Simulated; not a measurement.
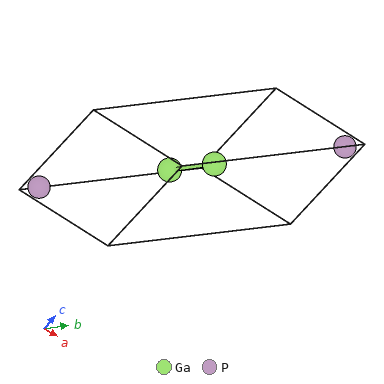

System: GaP, space group R-3m (No. 166). The picture shows the cell.

Starting cell:
```yaml
crystal:
  lattice:
    - [1.94302, 1.12180, 6.43081]
    - [-1.94302, 1.12180, 6.43081]
    - [0.00000, -2.24360, 6.43081]
  atoms:
    - { symbol: Ga, position: [0.43537, 0.43537, 0.43537] }
    - { symbol: Ga, position: [0.56463, 0.56463, 0.56463] }
    - { symbol: P, position: [0.05739, 0.05739, 0.05739] }
    - { symbol: P, position: [0.94261, 0.94261, 0.94261] }
```

Calculation: biaxial strain in the xy plane and strain along z of a crystal, fractional coordinates fixed, by plane-wave density functional theory with PAW datasets, free energies less that of the undisturbed cell. Level: LDA, no spin polarisation.

wave cutoff 420 eV; k mesh 12×12×12; occupations Gaussian; smearing width 0.05 eV; k shift (0, 0, 0) (mesh steps); start as given.

What does the calculation give for the map of the energy change over strain zz and strain xx = yy? The grid: strain zz −0.08, −0.04, 0, 0.04, 0.08 ; strain xx = yy −0.08, −0.04, 0, 0.04, 0.08.

At the origin a neighbouring grid point lies 10 meV/atom lower, so the given structure isn't at the minimum of this landscape. The energy change is least, −10 meV/atom, at strain zz of 0 and strain xx = yy of −0.04, and largest, 331 meV/atom, at strain zz of 0.08 and strain xx = yy of 0.08. Near the origin the softest direction lies along strain zz, turned by about 9° so that strain xx = yy takes the opposite sign; the curvature across the valley is 1.8 times that along it.

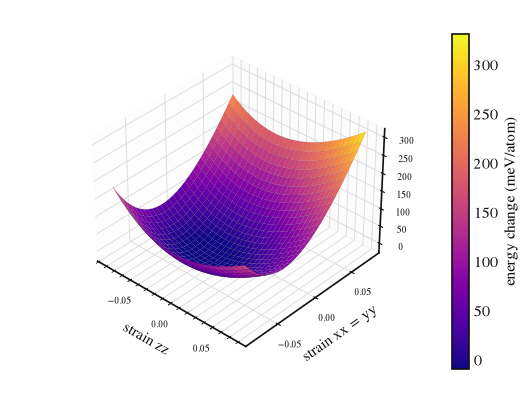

Keep in mind: gap closes along the scan on a mesh chosen for the insulator; reference crystal is not relaxed.

Run times: 25 of the runs behind this (LDA single point; inputs of 4 atoms) needed 15 to 45 s of wall time each (median 20 s), on one thread of Intel Xeon at 2.7 GHz. Launch command: `dft run input.yaml --threads 1 --pin off --max-ram 2560MiB --backend cpu --events-out ev --progress --plain --runs-dir out`. The hosts were shared with other jobs. The program was a development build.
